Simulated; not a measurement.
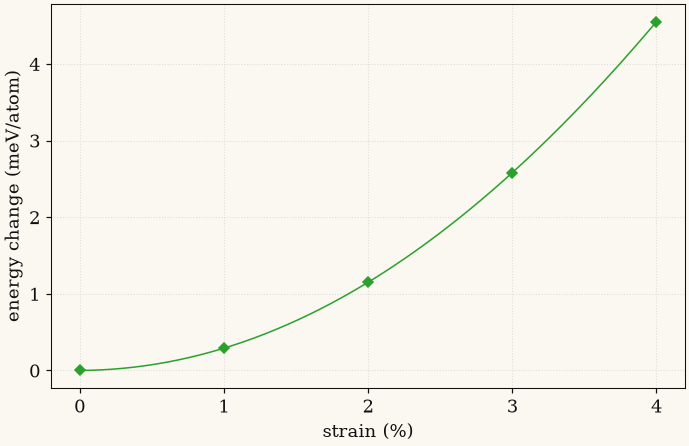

The figure shows the energy change against strain.

Method: energy, stress and cell of a relaxed crystal along a series of strains, atoms and what the cell freedom names relaxed within the symmetry; stress is positive in compression; plane waves with PAW datasets, Γ-centred k mesh; energies extrapolated to zero smearing. Level: r2SCAN, no spin polarisation.

> For which of these solids was it computed?
A. SbAs, R-3m (No. 166), 24.4 Å³/atom, strain kind clamped c
B. Cu, P6_3/mmc (No. 194), 11.4 Å³/atom, strain kind biaxial ab
C. Ti, P6_3/mmc (No. 194), 17.3 Å³/atom, strain kind shear ca
D. SnO₂, P4_2/mnm (No. 136), 12.1 Å³/atom, strain kind shear ca

C, Ti: energy change from 0.00 meV/atom to 4.55 meV/atom. The others give: SnO₂, energy change from 0.00 meV/atom to 30.22 meV/atom; SbAs, energy change from 0.00 meV/atom to 29.91 meV/atom; Cu, energy change from 0.00 meV/atom to 23.05 meV/atom.

For Cu, limits of the calculation: given cell holds a small stress on this mesh.

For SbAs, limits of the calculation: given cell holds a small stress on this mesh.

Cost: 22 timed runs behind this (inputs of 2 to 6 atoms) needed 17 s to 8.5 min of wall time each (median 3.2 min), on one thread of various AMD EPYC, Arm Neoverse and Intel Xeon processors. The hosts were shared, and the program was a development build.
